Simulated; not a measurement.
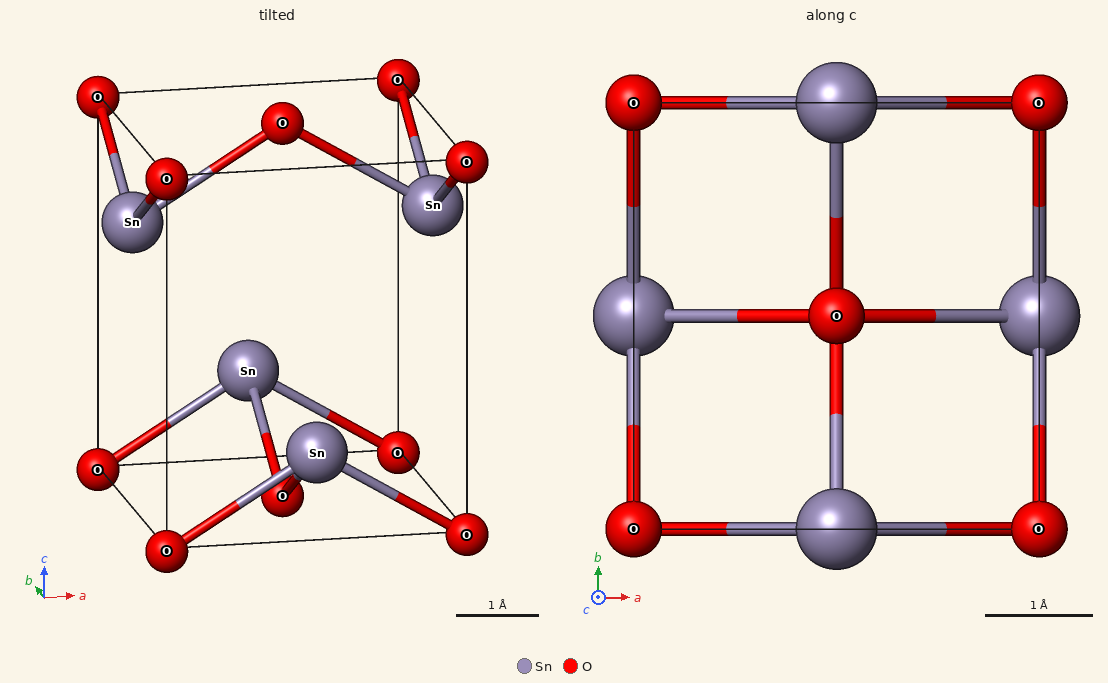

Drawn in the ball-and-stick manner and seen slightly off an axis and along the c axis. The lines enclose the conventional unit cell; boundary atoms appear with their images.

SnO, space group Pmmn (No. 59), a = 3.793 Å, b = 3.986 Å, c = 4.758 Å, α = 90.00°, β = 90.00°, γ = 90.00°. The model was built from a structure as deposited in the Crystallography Open Database. The cell was then strained or its atoms displaced on purpose. It went into a calculation with the program.

This one geometry was computed with an electronic-structure code (DFT, plane waves, PAW) at three levels of theory: HSE06, PBE and r2SCAN.

Question: Which level gives the highest pressure at this volume, and what does that say about its equilibrium volume?

Answer: Highest: PBE (1.9 GPa), which points to the largest equilibrium volume. Lowest, with the smallest volume: HSE06 (-2.4 GPa) and r2SCAN (-2.1 GPa). Levels within 0.5 GPa of each other can't be told apart.

Question: How does the band gap change with the level of theory?

Answer: PBE: a gap of 0.36 eV, indirect; r2SCAN: a gap of 0.54 eV, indirect; HSE06: a gap of 0.82 eV, indirect.

Question: Collect the results in a table.

Answer:
| level | cutoff (eV) | k-mesh of the run's cell | gap (eV) | pressure (GPa) |
| --- | --- | --- | --- | --- |
| HSE06 | 420 | 4×4×4 | 0.82 | -2.4 |
| PBE | 420 | 6×6×6 | 0.36 | 1.9 |
| r2SCAN | 500 | 6×6×6 | 0.54 | -2.1 |

Gaps are taken on the k-mesh or band path of each run.

Wall-clock times with 4 atoms in the input: PBE single point, 1.6 s; r2SCAN single point, 3.6 s; HSE06 single point, 32 s. They ran on 4 threads of Intel Xeon Platinum 8375C (Ice Lake). Launch command: `dft run input.yaml --threads 4 --pin off --max-ram 5529MiB --backend cpu --events-out ev --progress --plain --runs-dir out`. This isn't a like-for-like benchmark. The hosts were shared, so the times are rough. The program was a development build.
